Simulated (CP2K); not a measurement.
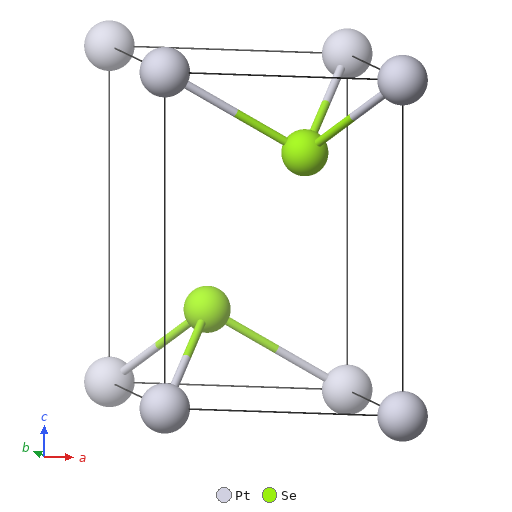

System: PtSe₂, space group P-3m1 (No. 164). The picture shows the conventional cell.

The given structure:
```xyz
3
Lattice="3.7240 0.0000 0.0000 -1.8620 3.2251 0.0000 0.0000 0.0000 5.0620" Properties=species:S:1:pos:R:3 pbc="T T T"
Pt    0.0000    0.0000    0.0000
Se    1.8620    1.0750    3.7965
Se    0.0000    2.1501    1.2655
```

Calculation (CP2K 2026.2): DFT in Gaussian orbitals with a plane-wave density, no spin polarisation; energies at scaled volumes of the given cell, shape and fractions fixed, counted from the fit's minimum, third-order Birch-Murnaghan fit. Level: PBEsol.

```
         setting                                                                                                                         value
          k mesh                                                                                                                         8×8×5
     occupations                                                                                                                   Fermi–Dirac
  smearing width                                                                                                                       0.05 eV
      potentials                                                                                                   GTH PBE with UZH TZVP basis
  density cutoff                                                                                                                       6123 eV
program settings  ngrids 5, basis sets Pt TZVP-MOLOPT-PBE-GTH-q18, basis sets Se TZVP-MOLOPT-PBE-GTH-q6, cutoff ry 450 Ry, rel cutoff ry 60 Ry
```

Describe the result: the energy and pressure against volume. The volume takes the values 19.05, 19.45, 19.86, 20.27, 20.67, 21.08, 21.48 Å³/atom.

A third-order Birch–Murnaghan fit gives V0 = 20.96 Å³/atom, B0 = 125 GPa and B′ = 4.8. The energy is 81.45 meV/atom at volume 19.05 Å³/atom and 4.83 meV/atom at 21.48 Å³/atom; the lowest computed point is at volume 21.08 Å³/atom (0.26 meV/atom). The pressure falls from 15.00 GPa at volume 19.05 Å³/atom to −2.89 GPa at 21.48 Å³/atom, and changes sign near 20.96 Å³/atom.

| volume (Å³/atom) | energy (meV/atom) | pressure (GPa) |
| --- | --- | --- |
| 19.05 | 81.45 | 15.00 |
| 19.45 | 48.52 | 11.11 |
| 19.86 | 24.87 | 7.64 |
| 20.27 | 9.52 | 4.55 |
| 20.67 | 1.58 | 1.78 |
| 21.08 | 0.26 | −0.69 |
| 21.48 | 4.83 | −2.89 |

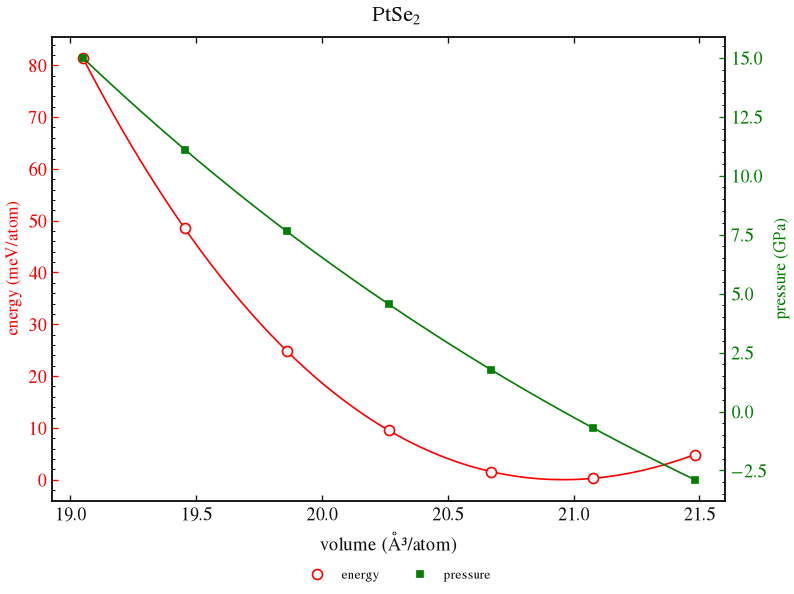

Caveats: spin-orbit coupling left out, heavy elements; the atomic fractions, and in a volume scan the shape, are frozen while scaling, which makes layered, chain and framework solids too stiff.

Timing: the PBEsol equation of state behind this (3 atoms in its input) needed 3.1 min (wall time) on one thread of Arm Neoverse V2. The host was shared with other jobs.
